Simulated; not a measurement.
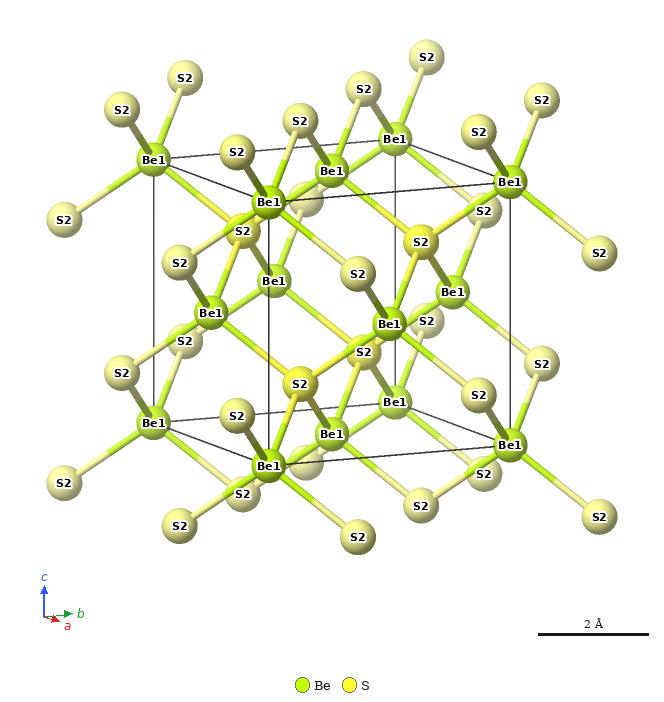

Figure 1. The input geometry of run A (ball-and-stick view of the cell 4 times as large as that of the calculation, set on its symmetry axes, seen at an oblique angle; neighbours outside the cell are drawn fainter; atoms are numbered from 1 in the order of the input). Near neighbours in the crystal (not all of them lie inside the picture): Be has 4 S at 2.11 Å; S has 4 Be at 2.11 Å.

## Two runs on BeS

System: BeS (F-43m, 2 atoms in the cell).
Method of run A: DFT, r2SCAN, plane waves, PAW, no spin polarisation.

The structure derives from an entry of the Crystallography Open Database. The geometry comes from this level: PBE. Text and figures count atoms from 1; the logs count them from 0 in places.

Input file, run A:
```yaml
crystal:
  lattice:
    - [0.0, 2.4379189245, 2.4379189245]
    - [2.4379189245, 0.0, 2.4379189245]
    - [2.4379189245, 2.4379189245, 0.0]
  atoms:
    - { symbol: Be, position: [0.0, 0.0, 0.0] }
    - { symbol: S, position: [0.25, 0.25, 0.25] }
kpoints:
  mp_grid: { grid: [8, 8, 8] }
hamiltonian:
  xc: r2scan
scf:
  occupations: { method: fermi_dirac, width: 0.02 }
relax:
  f_tol: 0.005
  cell: {}
```

Command:
```bash
dft run input.yaml --threads 1 --pin off --max-ram 2304MiB --backend cpu --events-out ev --progress --plain --runs-dir out
```

Hardware: 1 thread of Intel Xeon @ 2.90GHz (Ice Lake), 128 GiB of memory available, shared host.

Output, shortened to warnings, some set-up lines, iterations and results (run A):
```
Basis set: ecut = 500 eV, 725 PW (Γ), exchange–correlation on 108×108×108 points (64 copies of the dense FFT grid, shifted against one another)
Symmetry: 24 space group operations
k-points: 29 of 512 (time reversal used)
Initial density: superposition of atomic densities (neutral atoms: chi_scale 0, normalization atom), corrected by the library's trained network
[...]
SCF iter   1: F=—  HF=-1001.522937 eV  |F-HF|=—  |Δ(HF+E_count)|=         —  Δρ=4.77e-3  dr2=5.26e-3  dr2_τ=2.84e-2  ethr=1.77e-3  ⟨swp⟩=5.8  Hψ=1986  notcnv=0
SCF iter   2: F=—  HF=-1001.595414 eV  |F-HF|=—  |Δ(HF+E_count)|=   7.25e-2  Δρ=3.06e-3  dr2=2.13e-3  dr2_τ=2.86e-5  ethr=6.58e-5  ⟨swp⟩=2.8  Hψ=732  notcnv=0
SCF iter   3: F=—  HF=-1001.595988 eV  |F-HF|=—  |Δ(HF+E_count)|=   5.74e-4  Δρ=1.46e-3  dr2=9.02e-4  dr2_τ=3.65e-5  ethr=2.67e-5  ⟨swp⟩=2.1  Hψ=464  notcnv=0
SCF iter   4: F=—  HF=-1001.595960 eV  |F-HF|=—  |Δ(HF+E_count)|=   2.81e-5  Δρ=3.99e-4  dr2=6.75e-5  dr2_τ=6.32e-7  ethr=1.13e-5  ⟨swp⟩=2.9  Hψ=450  notcnv=0
SCF iter   5: F=—  HF=-1001.595969 eV  |F-HF|=—  |Δ(HF+E_count)|=   8.68e-6  Δρ=1.74e-5  dr2=5.04e-8  dr2_τ=5.17e-9  ethr=8.44e-7  ⟨swp⟩=2.1  Hψ=333  notcnv=0
[... 16 lines ...]
SCF iter   2: F=—  HF=-1001.596141 eV  |F-HF|=—  |Δ(HF+E_count)|=   6.74e-7  Δρ=2.20e-6  dr2=4.35e-10  dr2_τ=1.70e-10  ethr=2.54e-11  ⟨swp⟩=3.0  Hψ=428  notcnv=0
SCF iter   3: F=—  HF=-1001.596141 eV  |F-HF|=—  |Δ(HF+E_count)|=  8.15e-10  Δρ=4.46e-7  dr2=6.92e-11  dr2_τ=6.05e-12  ethr=5.43e-12  ⟨swp⟩=2.0  Hψ=340  notcnv=0
SCF iter   4: F=-1001.596141 eV  HF=-1001.596141 eV  |F-HF|=3.64e-12  |Δ(HF+E_count)|=  1.68e-11  Δρ=1.61e-7  dr2=3.33e-12  dr2_τ=4.60e-13  ethr=1.00e-12  ⟨swp⟩=5.5  Hψ=830  …
SCF 4 converged in 4 iterations: F = -1001.596141 eV  dr2 = 3.33e-12
relax step   4: F+E_penalty+E_count = -1001.59614150 eV  Δ(F+E_penalty+E_count) = +1.293e-5 eV  max|allowed force component| = 7.286e-17 eV/Å  Δτ_max = 0.0000 Å  P = +0.001 …
basis re-selected at this cell: Δ(F+E_penalty+E_count) = +1.293e-5 eV, ΔP = -0.000 GPa vs the last step (what re-selecting the basis moved, of the pressure what is left beyond the Pulay correction that the steps carried, after the strain that the cell walked since its last selection, with what the …
SCF converged after 4 iterations
Free energy (F): -1001.596141 eV
Harris-Foulkes:  -1001.596141 eV  (|F-HF|=3.64e-12)
Internal energy: -1001.596141 eV  (E = F + TS)
E sigma→0 (E₀):  -1001.596141 eV
Fermi energy:    6.793422 eV
--- Per-component energies (eV) ---
  E_band       = -2.453719
  E_kinetic    = 127.845399
  E_local      = -116.566601  (includes V_loc(G=0)·N_el)
  E_nonlocal   = 32.282995
  E_hartree    = 36.252755
  E_xc         = -111.194268
  E_vxc        = -117.425802  (∫ρ·V_xc dr)
  E_paw        = -670.424310  (= ΣΔE_a)
  E_vpaw       = -6.404376  (= ΣTr[D̂ρ^β])
  E_aug_tail   = 0.000001  (compensation charges beyond the density's cutoff)
  E_vtau       = 5.309167  (kinetic-family band-sum trace: ∫τ·v_τ [+ j·A + Jᵃ·Aᵃ] dr)
  E_ewald      = -299.670319
  E_core_change = -0.121794  (= ΣΔE_core)
  E_smearing   = -0.000000  (= −TS)
  E_closure    = 0.000000  (closes the sum)
  Σ components = -1001.596141   (vs F -1001.596141, Δ=0.00e0)
--- Forces (eV/Å), atoms counted from 1 ---
  atom   1  Be     0.00000000    -0.00000000    -0.00000000
  atom   2  S     -0.00000000    -0.00000000    -0.00000000
  max |Σ_I F_I| component: 2.24e-16 eV/Å
--- Stress (GPa, compression-positive) ---
        0.000800      -0.000000      -0.000000
       -0.000000       0.000800       0.000000
       -0.000000       0.000000       0.000800
  P = ⅓ Tr σ = 0.0008 GPa (0.008 kbar)
--- Relaxed structure (3 steps of the walk, 3 accepted, 1 SCFs on fresh bases) ---
  F+E_penalty+E_count = -1001.59614150 eV   max|allowed force component| = 7.286e-17 eV/Å   (the final SCF, on the basis selected at the relaxed cell)
  cell:  # Å, volume = 28.8507 Å³
    - [1.2356277179771805e-33, 2.4343066370671353, 2.4343066370671353]
    - [2.4343066370671353, 3.5794988531091514e-33, 2.4343066370671353]
    - [2.4343066370671353, 2.4343066370671353, 1.324796728552853e-33]
  atoms:
    - { symbol: Be, position: [-4.805768440703404e-34, 1.9091408874027223e-34, 6.5174119949265335e-34] }
    - { symbol: S, position: [0.25, 0.25, 0.25] }
```

For run B the input was changed thus:
```diff
-  xc: r2scan
+  xc: pbesol
```

How does run B compare with run A?

The total energies belong to different methods, so their difference says nothing on which is more stable or more accurate. The volume per atom goes from 14.43 to 14.15 Å³. The functional changes from r2SCAN to PBEsol. The number of SCF iterations is the same. The default cutoff goes from 500 to 420 eV with the change. On the same kind of shared host run B took about 0.41 times as long.

Output, shortened to warnings, some set-up lines, iterations and results (run B):
```
Basis set: ecut = 420 eV, 537 PW (Γ), exchange–correlation on 48×48×48 points (8 copies of the dense FFT grid, shifted against one another)
Symmetry: 24 space group operations
k-points: 29 of 512 (time reversal used)
Initial density: superposition of atomic densities (neutral atoms: chi_scale 0, normalization atom), corrected by the library's trained network
[...]
SCF iter   1: F=—  HF=-977.440613 eV  |F-HF|=—  |Δ(HF+E_count)|=         —  Δρ=3.41e-3  dr2=4.68e-3  ethr=1.77e-3  ⟨swp⟩=5.5  Hψ=1923  notcnv=0
SCF iter   2: F=—  HF=-977.439216 eV  |F-HF|=—  |Δ(HF+E_count)|=   1.40e-3  Δρ=1.12e-3  dr2=3.99e-4  ethr=5.85e-5  ⟨swp⟩=2.9  Hψ=672  notcnv=0
SCF iter   3: F=—  HF=-977.439279 eV  |F-HF|=—  |Δ(HF+E_count)|=   6.33e-5  Δρ=2.77e-4  dr2=1.56e-5  ethr=4.98e-6  ⟨swp⟩=2.0  Hψ=331  notcnv=0
SCF iter   4: F=—  HF=-977.439310 eV  |F-HF|=—  |Δ(HF+E_count)|=   3.09e-5  Δρ=3.51e-5  dr2=2.28e-7  ethr=1.96e-7  ⟨swp⟩=1.9  Hψ=313  notcnv=0
SCF iter   5: F=-977.439310 eV  HF=-977.439310 eV  |F-HF|=5.18e-8  |Δ(HF+E_count)|=   1.41e-7  Δρ=1.39e-5  dr2=7.50e-8  ethr=2.84e-9  ⟨swp⟩=2.2  Hψ=334  notcnv=0
[... 16 lines ...]
SCF iter   2: F=—  HF=-977.443925 eV  |F-HF|=—  |Δ(HF+E_count)|=   1.63e-5  Δρ=9.58e-6  dr2=1.25e-8  ethr=6.46e-10  ⟨swp⟩=2.1  Hψ=346  notcnv=0
SCF iter   3: F=—  HF=-977.443925 eV  |F-HF|=—  |Δ(HF+E_count)|=   1.36e-8  Δρ=1.43e-6  dr2=8.03e-10  ethr=1.56e-10  ⟨swp⟩=2.4  Hψ=316  notcnv=0
SCF iter   4: F=-977.443925 eV  HF=-977.443925 eV  |F-HF|=9.09e-13  |Δ(HF+E_count)|=  9.31e-11  Δρ=1.98e-7  dr2=1.11e-11  ethr=1.00e-12  ⟨swp⟩=4.7  Hψ=1045  notcnv=0
SCF 4 converged in 4 iterations: F = -977.443925 eV  dr2 = 1.11e-11
relax step   4: F+E_penalty+E_count = -977.44392528 eV  Δ(F+E_penalty+E_count) = +3.088e-5 eV  max|allowed force component| = 7.055e-17 eV/Å  Δτ_max = 0.0000 Å  P = +0.028 …
basis re-selected at this cell: Δ(F+E_penalty+E_count) = +3.088e-5 eV, ΔP = -0.002 GPa vs the last step (what re-selecting the basis moved, of the pressure what is left beyond the Pulay correction that the steps carried, after the strain that the cell walked since its last selection, with what the …
SCF converged after 4 iterations
Free energy (F): -977.443925 eV
Harris-Foulkes:  -977.443925 eV  (|F-HF|=9.09e-13)
Internal energy: -977.443925 eV  (E = F + TS)
E sigma→0 (E₀):  -977.443925 eV
Fermi energy:    6.844225 eV
--- Per-component energies (eV) ---
  E_band       = 1.468926
  E_kinetic    = 128.184295
  E_local      = -114.291809  (includes V_loc(G=0)·N_el)
  E_nonlocal   = 32.929666
  E_hartree    = 34.910005
  E_xc         = -116.172995
  E_vxc        = -108.787991  (∫ρ·V_xc dr)
  E_paw        = -641.481668  (= ΣΔE_a)
  E_vpaw       = -6.385238  (= ΣTr[D̂ρ^β])
  E_aug_tail   = 0.000001  (compensation charges beyond the density's cutoff)
  E_ewald      = -301.592900
  E_core_change = 0.071481  (= ΣΔE_core)
  E_smearing   = -0.000000  (= −TS)
  E_closure    = 0.000000  (closes the sum)
  Σ components = -977.443925   (vs F -977.443925, Δ=0.00e0)
--- Forces (eV/Å), atoms counted from 1 ---
  atom   1  Be    -0.00000000    -0.00000000    -0.00000000
  atom   2  S     -0.00000000    -0.00000000    -0.00000000
  max |Σ_I F_I| component: 2.29e-16 eV/Å
--- Stress (GPa, compression-positive) ---
        0.028304      -0.000000      -0.000000
       -0.000000       0.028304       0.000000
       -0.000000       0.000000       0.028304
  P = ⅓ Tr σ = 0.0283 GPa (0.283 kbar)
--- Relaxed structure (3 steps of the walk, 3 accepted, 1 SCFs on fresh bases) ---
  F+E_penalty+E_count = -977.44392528 eV   max|allowed force component| = 7.055e-17 eV/Å   (the final SCF, on the basis selected at the relaxed cell)
  cell:  # Å, volume = 28.3024 Å³
    - [2.85340833842153e-33, 2.418788529535195, 2.418788529535195]
    - [2.418788529535195, 4.432973668619163e-33, 2.418788529535195]
    - [2.418788529535195, 2.418788529535195, 5.452048075198281e-33]
  atoms:
    - { symbol: Be, position: [-5.332427995848982e-34, 2.5674653313346944e-34, 7.439066216431297e-34] }
    - { symbol: S, position: [0.25, 0.25, 0.25] }
```

The two runs side by side:

| quantity | run A | run B |
| --- | --- | --- |
| outcome | converged | converged |
| free energy per atom (eV) | −500.7981 | −488.7220 |
| pressure (GPa) | 0.00 | 0.03 |
| volume per atom (Å³) | 14.43 | 14.15 |
| largest force (eV/Å) | 0.000 | 0.000 |
| SCF iterations | 18 | 18 |
| irreducible k-points | 29 | 29 |
| wall time (shared host) | 6.5 s | 2.7 s |
